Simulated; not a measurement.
**Run report: Al, geometry relaxation (part 2 of 2)**

Continued. System: Al (slab, 3 atoms in the cell). Method: DFT PBE, scalar-relativistic, plane waves, PAW, PAW set soft_1, no spin polarisation; cutoff 420 eV, 10×10×1 k-mesh, Gaussian smearing of 0.1 eV. The structure derives from an entry of the Crystallography Open Database. The input holds or restrains some coordinates.

Geometry of the input (Å; fractional positions):
```
2.8568  0.0000  0.0000
0.0000  2.8568  0.0000
0.0000  0.0000  18.0401
Al 0.5000  0.5000  0.3880
Al 0.0000  0.0000  0.5000
Al 0.5000  0.5000  0.6120
```

## Log, continued
```
SCF iter   1: F=—  HF=-1611.589982 eV  |F-HF|=—  |Δ(HF+E_count)|=         —  Δρ=7.35e-4  dr2=4.39e-3  ethr=4.95e-4  p=0.000 e·Å  D=3.03e-4 V/Å  ΔV_dip=-0.01 eV  dr2_dipole=1.06e-3  V_vac-E_F(+/−)=4.48/4.49 eV  ⟨swp⟩=3.7  Hψ=853  notcnv=0  defer=9
efield: sawtooth ramp at fractional position 0.9800 (handed on by an earlier solve), width 0.0400; the density the first Hamiltonian is built on has a dipole p = 0.000 e·Å; the dipole correction subtracts the counter field D = 3.03e-4 V/Å, which shifts the + side's vacuum level by -0.01 eV against the − side's; the planar-averaged density in the ramp window peaks in size at 1.3e-6 e/Å³
preconditioner: auto → LDOS  [metal: Δε(μ)=0.093 eV  Ē_g=6.760 eV  σ=0.100 eV  W_gap=0.47  n_scr=8 (ndim 8)  ℏωp=9.2 eV  f_vac=0.489  D(μ)=0.93/eV (n_scr^D=6)  β→1.0]
SCF iter   2: F=—  HF=-1611.589247 eV  |F-HF|=—  |Δ(HF+E_count)|=   7.35e-4  Δρ=1.61e-4  dr2=1.40e-4  ethr=4.88e-5  p=0.001 e·Å  D=8.39e-4 V/Å  ΔV_dip=-0.02 eV  dr2_dipole=1.71e-5  V_vac-E_F(+/−)=4.49/4.51 eV  ⟨swp⟩=2.2  Hψ=417  notcnv=0  defer=9
SCF iter   3: F=—  HF=-1611.589231 eV  |F-HF|=—  |Δ(HF+E_count)|=   1.58e-5  Δρ=4.79e-5  dr2=1.90e-5  ethr=1.56e-6  p=0.000 e·Å  D=1.13e-4 V/Å  ΔV_dip=-0.00 eV  dr2_dipole=6.17e-7  V_vac-E_F(+/−)=4.51/4.51 eV  ⟨swp⟩=2.3  Hψ=268  notcnv=0  defer=9
SCF iter   4: F=—  HF=-1611.589230 eV  |F-HF|=—  |Δ(HF+E_count)|=   1.72e-6  Δρ=1.68e-5  dr2=1.71e-6  ethr=2.12e-7  p=0.000 e·Å  D=1.35e-4 V/Å  ΔV_dip=-0.00 eV  dr2_dipole=2.84e-7  V_vac-E_F(+/−)=4.51/4.51 eV  ⟨swp⟩=1.9  Hψ=221  notcnv=0  defer=9
SCF iter   5: F=-1611.589230 eV  HF=-1611.589230 eV  |F-HF|=1.31e-7  |Δ(HF+E_count)|=   4.90e-7  Δρ=5.52e-6  dr2=2.10e-7  ethr=1.26e-8  p=0.000 e·Å  D=9.52e-5 V/Å  ΔV_dip=-0.00 eV  dr2_dipole=2.23e-8  V_vac-E_F(+/−)=4.51/4.51 eV  ⟨swp⟩=9.2  Hψ=1205  notcnv=0
SCF 3 converged in 5 iterations: F = -1611.589230 eV  dr2 = 2.10e-7
relax step   3: F+E_penalty+E_count = -1611.58922986 eV  Δ(F+E_penalty+E_count) = -4.663e-3 eV  max|allowed force component| = 2.891e-2 eV/Å  Δτ_max = 0.0600 Å  (5 SCF iters, dr2 threshold 1.13e-6 eV, accepted)
iter 1 solved again at ethr=2.50e-9 eV; its pass at ethr=3.10e-3 eV (dr2=2.25e-7 eV) is discarded
SCF iter   1: F=—  HF=-1611.589241 eV  |F-HF|=—  |Δ(HF+E_count)|=         —  Δρ=5.60e-6  dr2=2.25e-7  ethr=2.50e-9  p=0.000 e·Å  D=9.52e-5 V/Å  ΔV_dip=-0.00 eV  dr2_dipole=2.25e-8  V_vac-E_F(+/−)=4.51/4.51 eV  ⟨swp⟩=1.0  Hψ=882  notcnv=0
efield: sawtooth ramp at fractional position 0.9800 (handed on by an earlier solve), width 0.0400; the density the first Hamiltonian is built on has a dipole p = 0.000 e·Å; the dipole correction subtracts the counter field D = 9.52e-5 V/Å, which shifts the + side's vacuum level by -0.00 eV against the − side's; the planar-averaged density in the ramp window peaks in size at 1.3e-6 e/Å³
preconditioner: auto → LDOS  [metal: Δε(μ)=0.095 eV  Ē_g=6.756 eV  σ=0.100 eV  W_gap=0.48  n_scr=8 (ndim 8)  ℏωp=9.2 eV  f_vac=0.487  D(μ)=0.94/eV (n_scr^D=6)  β→1.0]
SCF iter   2: F=—  HF=-1611.589230 eV  |F-HF|=—  |Δ(HF+E_count)|=   1.13e-5  Δρ=4.40e-6  dr2=2.15e-7  ethr=2.49e-9  p=0.000 e·Å  D=9.20e-5 V/Å  ΔV_dip=-0.00 eV  dr2_dipole=2.71e-8  V_vac-E_F(+/−)=4.51/4.51 eV  ⟨swp⟩=2.0  Hψ=276  notcnv=0
SCF iter   3: F=-1611.589230 eV  HF=-1611.589230 eV  |F-HF|=1.55e-9  |Δ(HF+E_count)|=   1.25e-8  Δρ=1.24e-6  dr2=3.45e-9  ethr=1.11e-9  p=0.000 e·Å  D=8.80e-5 V/Å  ΔV_dip=-0.00 eV  dr2_dipole=1.44e-10  V_vac-E_F(+/−)=4.51/4.51 eV  ⟨swp⟩=4.1  Hψ=764  notcnv=0
SCF 4 converged in 3 iterations: F = -1611.589230 eV  dr2 = 3.45e-9
relax step   4: F+E_penalty+E_count = -1611.58923002 eV  Δ(F+E_penalty+E_count) = -1.609e-7 eV  max|allowed force component| = 2.883e-2 eV/Å  Δτ_max = 0.0000 Å  (3 SCF iters, accepted)
```

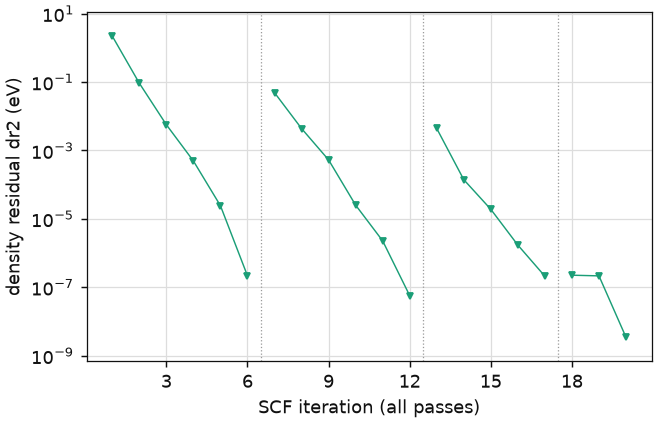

Figure 1. Convergence of the self-consistent field: density residual dr2 against the SCF iteration. The dotted lines part the SCF passes of the relaxation: geometry steps, rejected trials and re-solves on a re-selected basis. The passes take 6, 6, 5 and 3 iterations.

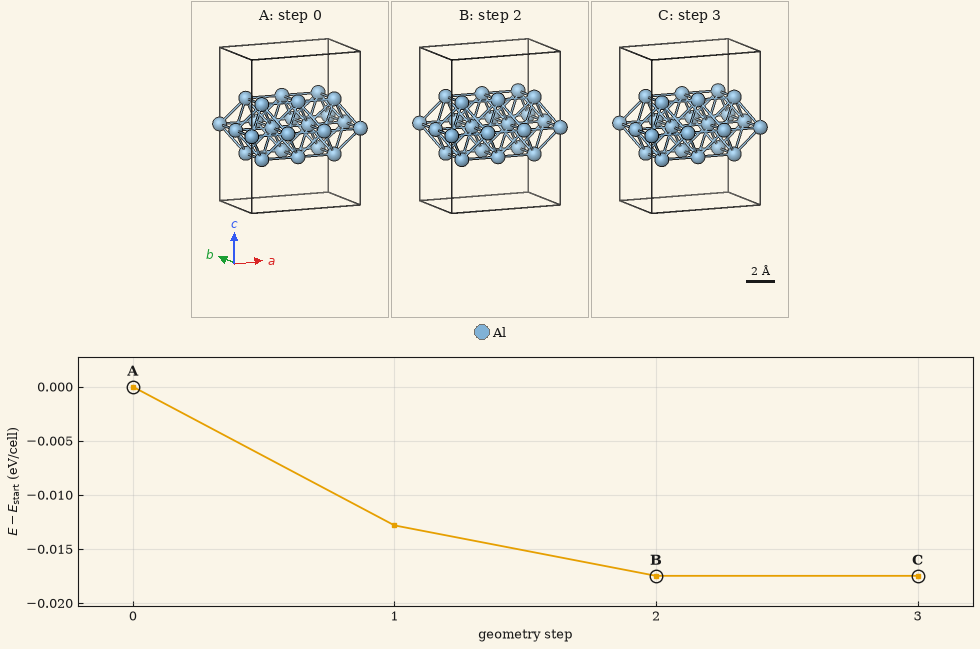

Figure 2. Frames of the restrained relaxation (ball-and-stick view of the 3 × 2 repeat of the cell, with the vacuum cut short, seen slightly off an axis) above the curves, on which the letters mark them (the first geometry is step 0 here and step 1 in the log).

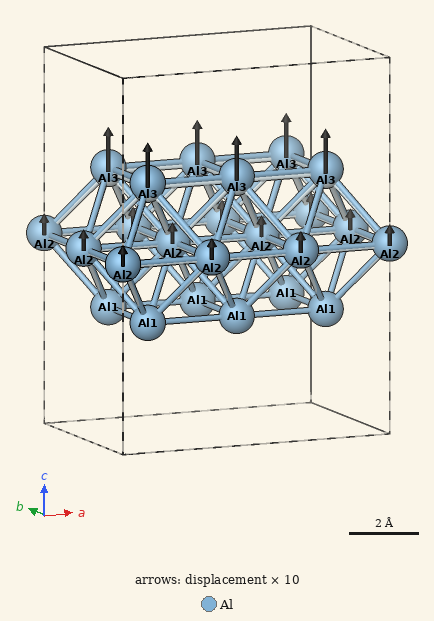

Figure 3. Start (faint) and end (solid) with the displacements as black arrows, magnified 10 times (ball-and-stick view of the 3 × 2 repeat of the cell, with the vacuum cut short, seen slightly off an axis). Over 3 geometry steps the energy falls by 17.5 meV per cell of the calculation. The largest force component goes from 0.29 to 0.029 eV/Å. The largest move is that of Al3, 0.13 Å. The cell doesn't change. Distances before and after: Al2–Al3 2.857 → 2.907 Å, Al1–Al2 2.857 → 2.903 Å. (Atoms are counted from 1 in the order of the input.)

```
SCF converged after 3 iterations
Free energy (F): -1611.589230 eV
Harris-Foulkes:  -1611.589230 eV  (|F-HF|=1.55e-9)
Internal energy: -1611.584537 eV  (E = F + TS)
E sigma→0 (E₀):  -1611.586883 eV
Entropy (-TS):   -0.004693 eV (-1.564 meV/atom)
Fermi energy:    -0.274113 eV
Dipole field:    D = 0.000069 V/Å  (p = 0.000056 e·Å, saw-weighted, corrected)
Work function:   Φ+ = 4.5070 eV   Φ− = 4.5082 eV
Levels:          The Fermi level and band energies are counted from a zero that moves with the ramp; work functions are not
--- Per-component energies (eV) ---
  E_band       = -36.535021
  E_kinetic    = 61.662670
  E_local      = -1122.325681  (includes V_loc(G=0)·N_el)
  E_nonlocal   = 30.501608
  E_hartree    = 543.502364
  E_xc         = -109.738539
  E_vxc        = -83.020878  (∫ρ·V_xc dr)
  E_paw        = -1408.011780  (= ΣΔE_a)
  E_vpaw       = -10.356785  (= ΣTr[D̂ρ^β])
  E_aug_tail   = -0.000006  (compensation charges beyond the density's cutoff)
  E_efield     = 0.000000  (sawtooth field / dipole correction)
  E_vefield    = -0.000041  (∫n·V_field dr)
  E_ewald      = 392.824828
  E_smearing   = -0.004693  (= −TS)
  E_closure    = -0.000000  (closes the sum)
  Σ components = -1611.589230   (vs F -1611.589230, Δ=0.00e0)
--- Forces (eV/Å), atoms counted from 1 ---
  atom   1  Al    -0.00000000     0.00000000     0.01796029
  atom   2  Al     0.00000000     0.00000000     0.01087688
  atom   3  Al    -0.00000000     0.00000000    -0.02883012
  max |Σ_I F_I| component: 7.05e-6 eV/Å
--- Band table (eV; the first three rows and the last of 21) ---
  k-point 0: bands = ["-10.3187", "-8.2170", "-5.0148", "-2.0188", "1.7432", "3.7086", "4.1405", "5.9910", "6.1047"]
  k-point 1: bands = ["-10.1384", "-8.0385", "-4.8374", "-1.8504", "1.9066", "3.5226", "3.8885", "4.3265", "5.4398"]
  k-point 2: bands = ["-9.5986", "-7.5045", "-4.3074", "-1.3480", "0.7598", "2.4636", "2.7689", "4.4346", "4.8567"]
  k-point 20: bands = ["-2.1591", "-2.1591", "-0.9472", "-0.6017", "-0.2151", "-0.2151", "1.2605", "1.3322", "2.7626"]
--- Relaxed structure (4 steps of the walk, 4 accepted, 0 SCFs on fresh bases) ---
  F+E_penalty+E_count = -1611.58923002 eV   max|allowed force component| = 2.883e-2 eV/Å
  atoms:
    - { symbol: Al, position: [0.5, 0.5, 0.38802518100000005] }
    - { symbol: Al, position: [-1.685415554623559e-35, 0.0, 0.5035929010594798] }
    - { symbol: Al, position: [0.5, 0.5, 0.6194376023225749] }
```

## Trajectory as extended XYZ (Å, eV, eV/Å), 4 frames, from step=1 to step=4
```
3
Lattice="2.8568 0.0000 0.0000 0.0000 2.8568 0.0000 0.0000 0.0000 18.0401" Properties=species:S:1:pos:R:3:forces:R:3 step=1 energy=-1611.57175
Al    1.4284    1.4284    7.0000    0.0000   0.0000  -0.2945
Al    0.0000    0.0000    9.0200    0.0000   0.0000  -0.0001
Al    1.4284    1.4284   11.0401    0.0000   0.0000   0.2945
3
Lattice="2.8568 0.0000 0.0000 0.0000 2.8568 0.0000 0.0000 0.0000 18.0401" Properties=species:S:1:pos:R:3:forces:R:3 step=2 energy=-1611.58457
Al    1.4284    1.4284    7.0000    0.0000   0.0000   0.1005
Al    0.0000    0.0000    9.1086    0.0000   0.0000   0.0343
Al    1.4284    1.4284   11.2347    0.0000   0.0000  -0.1348
3
Lattice="2.8568 0.0000 0.0000 0.0000 2.8568 0.0000 0.0000 0.0000 18.0401" Properties=species:S:1:pos:R:3:forces:R:3 step=3 energy=-1611.58923
Al    1.4284    1.4284    7.0000    0.0000   0.0000   0.0178
Al    0.0000    0.0000    9.0848    0.0000   0.0000   0.0111
Al    1.4284    1.4284   11.1747    0.0000   0.0000  -0.0289
3
Lattice="2.8568 0.0000 0.0000 0.0000 2.8568 0.0000 0.0000 0.0000 18.0401" Properties=species:S:1:pos:R:3:forces:R:3 step=4 energy=-1611.58923
Al    1.4284    1.4284    7.0000    0.0000   0.0000   0.0180
Al    0.0000    0.0000    9.0848    0.0000   0.0000   0.0109
Al    1.4284    1.4284   11.1747    0.0000   0.0000  -0.0288
```

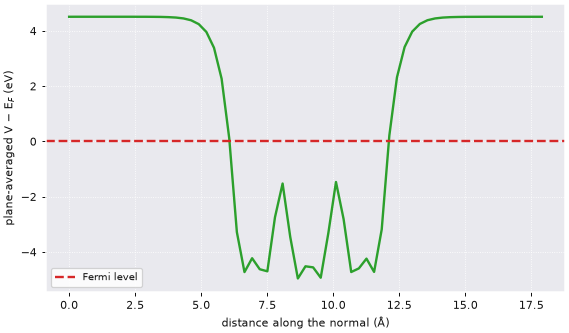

Figure 4. Plane average of the electrostatic potential energy of an electron across the cell, from the Fermi level. The vacuum level lies 4.51 eV above the Fermi level.

Run time: a run of the PBE relaxation behind this (3 atoms in its input) needed 12 s of wall time on one thread of Arm Neoverse V2, with a peak memory of 0.35 GiB. Command: `dft run input.yaml --threads 1 --pin off --max-ram 3072MiB --backend cpu --events-out ev --progress --plain --runs-dir out`. The host was shared, and the program was a development build.
